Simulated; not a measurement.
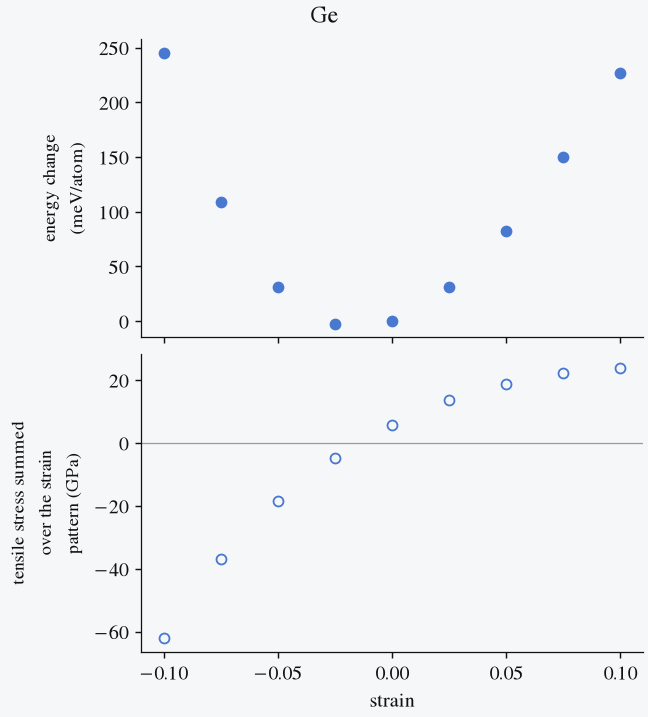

The figure shows the energy change and tensile stress summed over the strain pattern against strain for Ge, space group Cmmm (No. 65).

Cell as given: a = 2.952 Å, b = 2.952 Å, c = 2.698 Å, α = 90.00°, β = 90.00°, γ = 123.51°; 1 atom.

Calculation: homogeneous strain of a crystal along one Voigt pattern with engineering shear, fractional coordinates fixed, by plane-wave density functional theory with PAW datasets, free energies less that of the undisturbed cell; scalar-relativistic. Level: r2SCAN, no spin polarisation.

| setting | value |
| --- | --- |
| wave cutoff | 500 eV |
| k mesh | 20×20×18 |
| occupations | Gaussian |
| smearing width | 0.15 eV |
| k shift | (0, 0, 0) (mesh steps) |
| start | as given |
| strain pattern | (1, 1, 0, 0, 0, 0) (xx yy zz yz xz xy with engineering shear) |

Tabulate the plotted points.

```tsv
strain	energy change (meV/atom)	tensile stress summed over the strain pattern (GPa)
-0.100	245	-62.2
-0.075	109	-36.9
-0.050	31	-18.4
-0.025	-2	-4.8
0.000	0	5.9
0.025	31	13.6
0.050	83	18.7
0.075	150	22.1
0.100	227	23.9
```

Caveats: reference crystal is not relaxed.

Run times: 8 of the runs behind this (r2SCAN single point) took 16 to 31 s of wall time each (median 25 s), on one thread of Intel Xeon Platinum 8488C (Sapphire Rapids). Launch command: `dft run input.yaml --threads 1 --pin off --max-ram 2560MiB --backend cpu --events-out ev --progress --plain --runs-dir out`. The hosts were shared, so the times are rough. The program was a development build.
